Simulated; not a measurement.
# CaC2 (Immm): convergence with scf exx energy threshold

Aim: find how far scf exx energy threshold must go before the results for CaC2 settle, at PBE0. This setting moves, with any that are tied to it; all else stays.

Program: an electronic-structure code. These are calculated values, not measurements. Logs are shortened: lines on timing, memory, paths and dates and some standing lists are left out, and cuts for length are marked.

**1. Starting point**

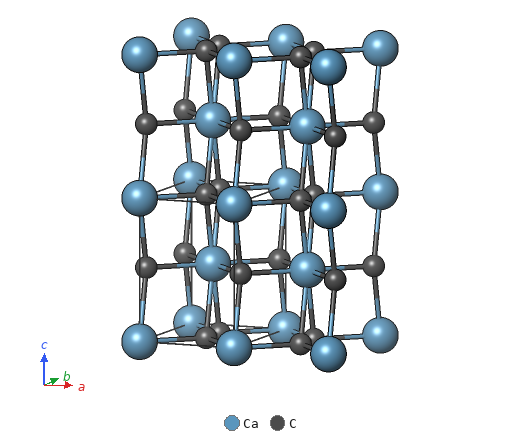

The structure, seen slightly off an axis (calcium blue, carbon dark grey).

The cell comes from a database or a generator and needn't be the stable form of this composition.

**2. With scf exx energy threshold 0.01**

input.yaml reads:

```yaml
crystal:
  lattice:
    - [-1.894876555, 2.44326123, 2.68013118]
    - [1.894876555, -2.44326123, 2.68013118]
    - [1.894876555, 2.44326123, -2.68013118]
  atoms:
    - { symbol: Ca, position: [0.0, 0.0, 0.0] }
    - { symbol: C, position: [0.62876093, 0.5, 0.12876093] }
    - { symbol: C, position: [0.37123907, 0.5, 0.87123907] }
hamiltonian:
  xc: pbe0
  pseudopotentials: { kind: paw }
kpoints:
  mp_grid: { grid: [5, 5, 5] }
scf:
  occupations: { method: gaussian, width: 0.05 }
  exx: { energy_threshold: 0.01 }
output:
  forces: true
  stress: true
  eigenvalues: true
```

Potentials or basis: built-in PAW.

Launch:

```
$ dft run input.yaml --threads 2 --pin off --max-ram 5632MiB --backend cpu --events-out ev --progress --plain --runs-dir out
```

The program printed:

```text
Warning: output.stress: scf.convergence.dr2_threshold = 1e-7 eV (the SCF's general default) is looser than the 3e-10 eV advised for a printed stress (1e-10 eV for each atom of the cell: 3). What an SCF threshold leaves in a stress goes as its square root, and in the free energy as the threshold itself, and one threshold admits the most on a small cell: of the crystals measured, under no hybrid functional and no lock of the moments, on runs that ended without the residual-converged pass, on stresses that held no estimate of that error, the worst erred by over 100 MPa in a component at 1e-7 eV an atom and by under 5 at 1e-10. Set scf.convergence.dr2_threshold to 3e-10 eV or tighter. The threshold is an SCF's pass mark: one that does not reach it within its budget of iterations ends unconverged, or closes short of it on a stop that the run arms, and scf.convergence.dr2_threshold's page says what that costs each kind of run
Warning: output.stress: scf.exx.energy_threshold = 1e-2 eV is looser than the 3e-8 eV advised for a stress under a hybrid functional (1e-8 eV for each atom of the cell: 3). Every SCF of the exchange loop can meet its threshold on dr2 while the loop round them stops early: no threshold on dr2 bounds what that leaves in the stress. Set scf.exx.energy_threshold to 3e-8 eV or tighter. The threshold is the loop's pass mark: a loop that does not reach it within its budget of cycles ends unconverged, and scf.exx.energy_threshold's page has the law
Warning: RAYON_NUM_THREADS=2 ignored (pool sized by the plan → 2); use --threads N
Engine: dft, aarch64-unknown-linux-gnu
Pseudopotentials: kind: paw
Pseudopotential: Ca, paw, valence charge 10, recommended cutoff 420 eV (normal), Ca.paw
Pseudopotential: C, paw, valence charge 4, recommended cutoff 420 eV (normal), C.paw
Functional definition: PBE0
  parameter a = 0.25
  parameter kappa = 0.804
  parameter beta = 0.06672455060314922
  exchange = (1 - a)*pbe_x(kappa = kappa, mu = beta*pi^2/3) + a*exact_x
  correlation = pbe_c(beta = beta)
Crystal: 3 atoms, lattice volume = 49.633 Å³
Basis set: ecut = 420 eV, 971 PW (Γ), exchange–correlation on 60×60×60 points (8 copies of the dense FFT grid, shifted against one another)
Bands: 13, of which v1, the nominal top of the filled ones, is band 9 counted from 1 (8 counted from 0)
Symmetry: 8 space group operations
Space group: Immm (ITA 71), of the structure as read, at distance tolerance 3.7e-5 Å
k-points: 27 of 125
Non-local potential: Ca, projectors of the file, l = 0: 3, l = 1: 2, l = 2: 2
Non-local potential: C, projectors of the file, l = 0: 2, l = 1: 2, l = 2: 1
PAW form: soft (Blöchl's): semilocal exchange-correlation on the pseudo side does not see the compensation charge
PAW frozen core: Ca, regenerated for the run's functional, and the local potential with it (the file was generated under x = pbe(κ = 0.804, μ = 0.2195149727645171), c = pbe(β = 0.06672455060314922))
PAW frozen core: C, regenerated for the run's functional, and the local potential with it (the file was generated under x = pbe(κ = 0.804, μ = 0.2195149727645171), c = pbe(β = 0.06672455060314922))
PAW one-centre angular grid: Ca, 110 points (default); XC on 64 Gauss nodes
[... 40 lines left out ...]
Internal energy: -2319.897885 eV  (E = F + TS)
E sigma→0 (E₀):  -2319.897885 eV
Fermi energy:    5.184265 eV
--- Per-component energies (eV) ---
  E_band       = -196.983631
  E_kinetic    = 449.996642
  E_local      = -980.955088  (includes V_loc(G=0)·N_el)
  E_nonlocal   = 118.318856
  E_hartree    = 309.134764
  E_xc         = -178.940510
  E_vxc        = -222.246573  (∫ρ·V_xc dr)
  E_exx        = -53.256769  (= α·E_x^exact, valence–valence)
  E_paw        = -1056.863865  (= ΣΔE_a)
  E_vpaw       = -73.853361  (= ΣTr[D̂ρ^β])
  E_aug_tail   = 0.000005  (compensation charges beyond the density's cutoff)
  E_ewald      = -927.152228
  E_core_change = -0.179692  (= ΣΔE_core)
  E_smearing   = -0.000000  (= −TS)
  E_closure    = -0.000000  (closes the sum)
  Σ components = -2319.897885   (vs F -2319.897885, Δ=0.00e0)
--- Forces (eV/Å), atoms counted from 1 ---
  atom   1  Ca     0.00000000     0.00000000    -0.00000000
  atom   2  C     -0.00000000    -1.07951489     0.00000000
  atom   3  C      0.00000000     1.07951489    -0.00000000
  max |Σ_I F_I| component: 5.92e-30 eV/Å
--- Stress (GPa, compression-positive) ---
       -0.191813       0.000000       0.000000
        0.000000      -4.803089      -0.000000
        0.000000      -0.000000      -0.428490
  P = ⅓ Tr σ = -1.8078 GPa (-18.078 kbar)
--- Band table (eV; the first three rows and the last of 27) ---
  k-point 0: bands = ["-38.4816", "-18.0116", "-18.0017", "-17.9007", "-10.6270", "0.3617", "0.4556", "2.6649", "2.9478", "7.4208", "8.7909", "10.9381", "11.3682"]
  k-point 1: bands = ["-38.4764", "-18.0261", "-18.0136", "-17.9529", "-10.4809", "-0.6784", "1.4063", "2.3444", "2.5180", "7.8427", "9.6001", "11.2384", "11.6722"]
  k-point 2: bands = ["-38.4680", "-18.0766", "-18.0330", "-18.0010", "-10.3137", "-0.9152", "1.6458", "2.0081", "2.1631", "7.7259", "9.2476", "12.4586", "12.4902"]
  k-point 26: bands = ["-38.4671", "-18.0830", "-18.0778", "-17.9845", "-10.2434", "-0.8951", "0.9729", "1.6055", "2.0114", "10.4571", "10.5098", "11.6480", "12.1883"]
```

Wall time 14 s (2 threads of Arm Neoverse V2, shared host); peak memory 0.91 GiB.

Results:

```yaml
Free_energy: -2319.8979 eV
Pressure: -1.8 GPa
Largest_force: 1.080 eV/Å
Band_gap_on_the_k_mesh: 4.47 eV, direct
```

**3. With scf exx energy threshold 0.001**

Edit input.yaml of step 2 so:

```diff
@@ -16,3 +16,3 @@
   occupations: { method: gaussian, width: 0.05 }
-  exx: { energy_threshold: 0.01 }
+  exx: { energy_threshold: 0.001 }
 output:
```

Potentials or basis: built-in PAW.

Launch:

```
$ dft run input.yaml --threads 2 --pin off --max-ram 5632MiB --backend cpu --events-out ev --progress --plain --runs-dir out
```

Wall time 14 s (2 threads of Arm Neoverse V2, shared host); peak memory 0.91 GiB.

Results:

* Free energy: -2319.8979 eV
* Pressure: -1.8 GPa
* Largest force: 1.080 eV/Å
* Band gap on the k mesh: 4.47 eV, direct

**4. With scf exx energy threshold 0.0001**

Edit input.yaml of step 3 so:

```diff
@@ -16,3 +16,3 @@
   occupations: { method: gaussian, width: 0.05 }
-  exx: { energy_threshold: 0.001 }
+  exx: { energy_threshold: 0.0001 }
 output:
```

Launch:

```
$ dft run input.yaml --threads 2 --pin off --max-ram 5632MiB --backend cpu --events-out ev --progress --plain --runs-dir out
```

Wall time 14 s (2 threads of Arm Neoverse V2, shared host); peak memory 0.91 GiB.

Results:

- Free energy: -2319.8979 eV
- Pressure: -1.8 GPa
- Largest force: 1.079 eV/Å
- Band gap on the k mesh: 4.47 eV, direct

**5. With scf exx energy threshold 1e-05**

Edit input.yaml of step 4 so:

```diff
@@ -16,3 +16,3 @@
   occupations: { method: gaussian, width: 0.05 }
-  exx: { energy_threshold: 0.0001 }
+  exx: { energy_threshold: 1.0e-05 }
 output:
```

Launch:

```
$ dft run input.yaml --threads 2 --pin off --max-ram 5632MiB --backend cpu --events-out ev --progress --plain --runs-dir out
```

Wall time 14 s (2 threads of Arm Neoverse V2, shared host); peak memory 0.92 GiB.

It converged, with:

```yaml
Free_energy: -2319.8979 eV
Pressure: -1.8 GPa
Largest_force: 1.079 eV/Å
Band_gap_on_the_k_mesh: 4.47 eV, direct
```

**6. With scf exx energy threshold 1e-06**

Edit input.yaml of step 5 so:

```diff
@@ -16,3 +16,3 @@
   occupations: { method: gaussian, width: 0.05 }
-  exx: { energy_threshold: 1.0e-05 }
+  exx: { energy_threshold: 1.0e-06 }
 output:
```

Potentials or basis: built-in PAW.

Launch:

```
$ dft run input.yaml --threads 2 --pin off --max-ram 5632MiB --backend cpu --events-out ev --progress --plain --runs-dir out
```

It took 14 s on 2 threads of Arm Neoverse V2, shared host; peak memory 0.91 GiB.

It converged, with:

```
Free energy            : -2319.8979 eV
Pressure               : -1.8 GPa
Largest force          : 1.079 eV/Å
Band gap on the k mesh : 4.47 eV, direct
```

**7. With scf exx energy threshold 1e-07**

Edit input.yaml of step 6 so:

```diff
@@ -16,3 +16,3 @@
   occupations: { method: gaussian, width: 0.05 }
-  exx: { energy_threshold: 1.0e-06 }
+  exx: { energy_threshold: 1.0e-07 }
 output:
```

Launch:

```
$ dft run input.yaml --threads 2 --pin off --max-ram 5632MiB --backend cpu --events-out ev --progress --plain --runs-dir out
```

Run time: 16 s. Hardware: 2 threads of Arm Neoverse V2, shared host; peak memory 0.92 GiB.

It converged, with:

- Free energy: -2319.8979 eV
- Pressure: -1.8 GPa
- Largest force: 1.080 eV/Å
- Band gap on the k mesh: 4.47 eV, direct

**8. Result**

```tsv
scf exx energy threshold	energy less the tightest run, at zero smearing (meV/atom)	SCF cycles	CPU time (s)	peak memory (GiB)
0.01	0.00	13	27	0.91
0.001	0.00	13	27	0.91
0.0001	0.00	14	27	0.91
1e-05	0.00	14	27	0.92
1e-06	0.00	14	27	0.91
1e-07	0.00	16	30	0.92
```

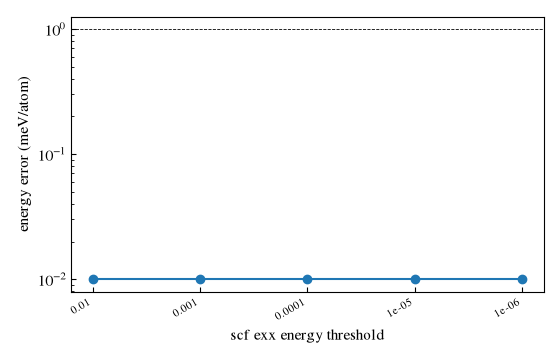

Size of the energy error against the tightest run, which is left out; errors under 0.01 meV/atom are drawn at 0.01, and the dashed line marks 1 meV/atom.

Against the tightest run, the energy stays within 1 meV/atom from 0.01 on. The tightest run that finished is the yardstick and may itself not be fully converged.

Caveats: odd divisions of the mesh miss points on the zone boundary, where band edges often lie, so the gap on the mesh can be too wide; the PAW data sets come from PBE, with cores solved anew for the run's functional, which leaves a small shift of forces and pressure; forces of over 1 eV/Å show positions far from the minimum, so gaps and moduli don't describe the material at rest; the thresholds are loose for stress.
